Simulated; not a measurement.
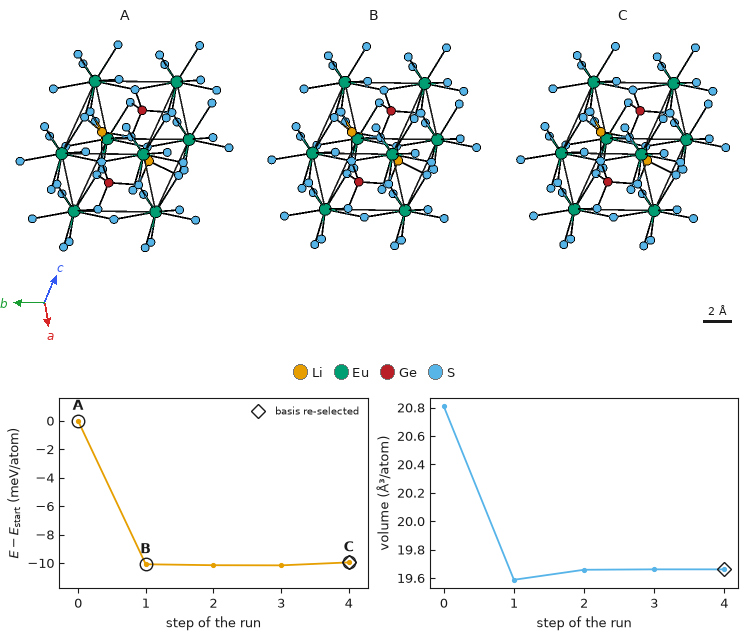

Frames of a relaxation of solid Li$_{2}$EuGeS$_{4}$ (set up in I-42m), marked on the history of the run. Style: ball-and-stick. Shown: the cell of the calculation, from a free direction.

These are results of an electronic-structure code, DFT PBEsol, scalar-relativistic, plane waves, PAW, not measurements.

Input file:
```yaml
crystal:
  lattice:
    - [-3.28322193, 3.28322193, 3.86078445]
    - [3.28322193, -3.28322193, 3.86078445]
    - [3.28322193, 3.28322193, -3.86078445]
  atoms:
    - { symbol: Li, position: [0.75, 0.25, 0.5] }
    - { symbol: Li, position: [0.25, 0.75, 0.5] }
    - { symbol: Eu, position: [0.0, 0.0, 0.0], spin: 7.5 }
    - { symbol: Ge, position: [0.5, 0.5, 0.0] }
    - { symbol: S, position: [0.46722, 0.46722, 0.60724] }
    - { symbol: S, position: [0.53278, 0.14002, 0.0] }
    - { symbol: S, position: [0.85998, 0.85998, 0.39276] }
    - { symbol: S, position: [0.14002, 0.53278, 0.0] }
basis:
  ecutwfc: 420
kpoints:
  mp_grid: { grid: [8, 8, 8] }
hamiltonian:
  xc: pbesol
scf:
  occupations: { method: gaussian, width: 0.05 }
  lower_state_search: "off"
output:
  forces: true
  stress: true
  eigenvalues: true
  populations: true
  hubbard: { sites: [{ species: Eu, l: f }] }
  write_density: true
  write_potential: true
  elf: true
  volumetric_format: npy
magnetization:
  spin_polarized: true
relax:
  adjacent_minimum: "off"
  f_tol: 0.005
  max_steps: 80
  cell: { stress_tol: 0.05 }
```

Launched with:
```bash
dft run input.yaml --threads 8 --pin off --max-ram 14336MiB --backend cpu --events-out ev --progress --plain --runs-dir out
```

What happens along the run?

Answer. The largest moves relative to the cell, 0.051 Å, are those of S5, S6, S7 and S8. S6 goes roughly along −b. Li and Ge and Eu stay in place. The volume changes by −5.5 %, with a = b = c 6.039 → 5.917 Å (−2.0 %), α 114.1° → 113.5°, β 114.1° → 113.5°, γ 100.5° → 101.7°. Some distances before and after: Eu3–S5 3.174 → 3.081 Å, Eu3–S5 (another image) 3.090 → 3.028 Å, Li1–S5 2.466 → 2.417 Å, Ge4–S5 2.218 → 2.227 Å. Bond angles that change, for instance: Li1–S8–Li2 140.5° → 143.3°, S5–Li2–S7 148.6° → 150.9°. The space group stays I-42m (No. 121). After 3 accepted moves (4 points after the start) the energy has fallen by 9.9 meV per atom. The largest force component goes from 0.18 to 0.00076 eV/Å. The pressure goes from −1.71 to −0.01 GPa. At 1 point the geometry stayed and the basis and grid were re-selected for the new cell (energy shift of 0.2 meV per atom at most each time). From step 0 to 1: S atoms move most (0.05 Å), volume −5.9 %, energy −10.1 meV per atom. From step 1 to 4: volume +0.4 %, energy +0.1 meV per atom.

Limits of the set-up: 4f states are treated without a Hubbard U.

Timing: the PBEsol cell relaxation behind this (8 atoms in its input) needed 88 s of wall time on 8 threads of Arm Neoverse V1, with a peak memory of 1.1 GiB. The host was shared with other jobs. The program was a development build.
